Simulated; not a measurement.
Input file:

```
crystal:
  lattice:
    - [1.5457510101, 0.8924397618, 5.0810520986]
    - [-1.5457510101, 0.8924397618, 5.0810520986]
    - [0.0, -1.7848795236, 5.0810520986]
  atoms:
    - { symbol: Li, position: [0.0, 0.0, 0.0] }
    - { symbol: Mg, position: [0.5, 0.5, 0.5] }
basis:
  ecutwfc: 420
  fft_grid_basis: typed
kpoints:
  mp_grid: { grid: [12, 12, 12] }
hamiltonian:
  xc: pbesol
scf:
  occupations: { method: gaussian, width: 0.05 }
  n_extra_bands: 6
output:
  forces: true
  stress: false
  eigenvalues: true
  bader: false
  write_density: false
  volumetric_format: npy
  band_densities:
    - { e_range: [-0.25, 0.25] }
    - { e_range: [-1.2, 0.0] }
    - { e_range: [0.0, 1.2] }
    - { e_range: [-5.75, -3.82] }
    - { e_range: [-3.82, -1.91] }
  dos:
    e_range: [-30, 8]
    de: 0.02
    method: { smearing: { sigma: 0.03, scheme: gaussian } }
    projected: { site_lists: { Li: [Li], Mg: [Mg] } }
checkpoint:
  read: start.run
  write: ck
  compress: false
  write_wavefunctions: false
  write_every: 100000
```

Launched as:

```sh
dft run input.yaml --threads 1 --pin off --max-ram 2560MiB --backend cpu --events-out ev --progress --plain --runs-dir out
```

The picture shows the conventional cell (a = 3.09 Å, b = 3.09 Å, c = 15.24 Å, α = 90.00°, β = 90.00°, γ = 120.00°).

Space group R-3m. The cell comes from a database of computed structures, not from a measurement.

Theory: DFT PBEsol, scalar-relativistic, plane waves, PAW.

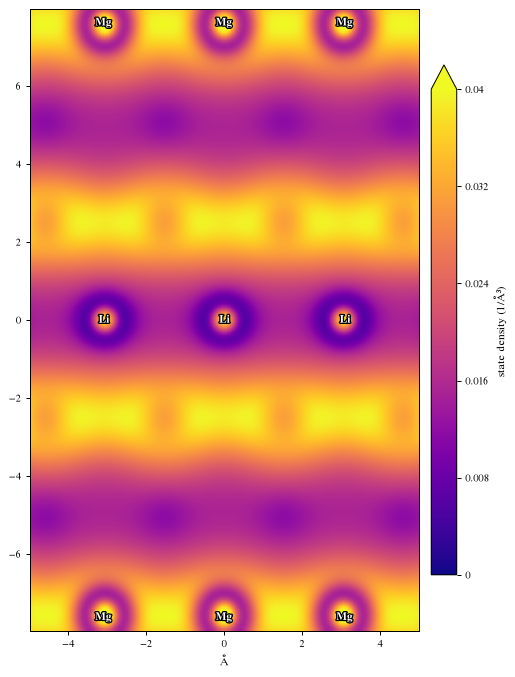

LiMg. Density of the Kohn–Sham states from −3.8 to −1.9 eV about the Fermi level (the middle third of the occupied valence band), scaled to one electron a cell: a map on the (010) plane of the conventional cell.

In a PAW calculation such maps are meaningful between the atoms, not at the nuclei.

Question: Which atoms and orbitals make up these states?

Answer: Projected on a minimal set of atomic orbitals (Löwdin), they are Mg 3s (60 %) and Li 2s (40 %). In space (atomic cells sized by Bader volumes) the density divides as Mg about 90 % and Li about 10 %. The two measures disagree here: the projection uses a minimal set of atomic orbitals, while the spatial cells share out diffuse density by volume.

Run time: 5.9 s on 1 thread of Intel(R) Xeon(R) Platinum 8259CL CPU @ 2.50GHz (Skylake/Cascade Lake), on a shared host, peak memory 0.45 GiB.
